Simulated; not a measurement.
```
Ti S
1.0
     3.41452    0.00000    0.00000
    -1.70726    2.95706    0.00000
     0.00000    0.00000    6.56971
Ti S
1 2
Cartesian
  0.0000 0.0000 0.0000
  0.0000 1.9714 1.4195
  1.7073 0.9857 5.1502
```

Space group P-3m1; computed without spin polarisation.

Computed with DFT PBE, scalar-relativistic, plane waves, PAW.

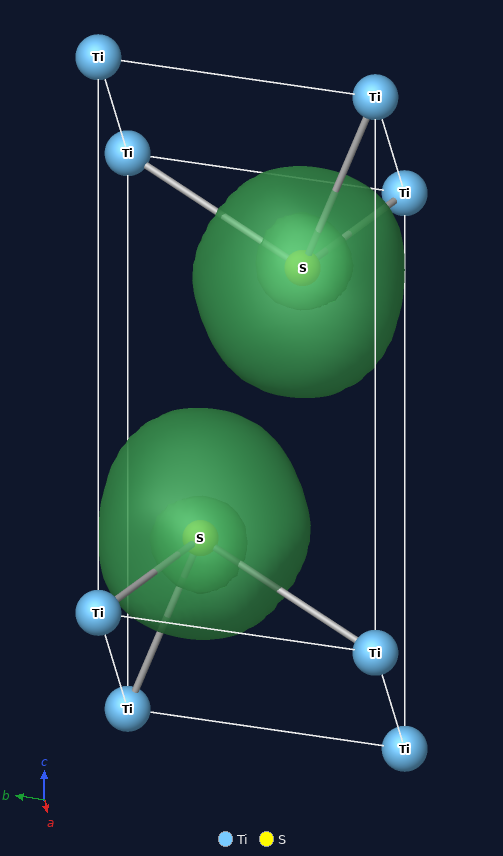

TiS2. Isosurface of the ELF at 0.7 (green), seen at an oblique angle. Only the valence region is drawn (cores and ρ < 0.01 e/Å³ removed). Sticks mark near contacts.

Core electrons are frozen (PAW), and the valence fields are smoothed inside the atomic spheres.

Question: Describe the localisation domains.

Answer: The surface consists of two regions wrapped around S (the valence shell of each), counted in one cell of 3 atoms. Regions shared between cells count once. Along the contacts the grid gives the following. Ti–S (2.43 Å): the ELF peaks at about 0.85 in the valence shell of S, 0.8 Å from its nucleus, and is about 0.50 at the midpoint.

Question: Metal or insulator at this level of theory?

Answer: It has no gap at the Fermi level in this calculation; for some compounds with open d or f shells that is a failure of the functional, or of the magnetic order tried, and not a property.

The PBE cell relaxation behind this (3 atoms in its input) took 43 s (wall time) on 4 threads of Arm Neoverse N1, with a peak memory of 0.52 GiB. The command was `dft run input.yaml --threads 4 --pin off --max-ram 12288MiB --backend cpu --events-out ev --progress --plain --runs-dir out`. The host was shared, so the time is rough. The program was a development build.
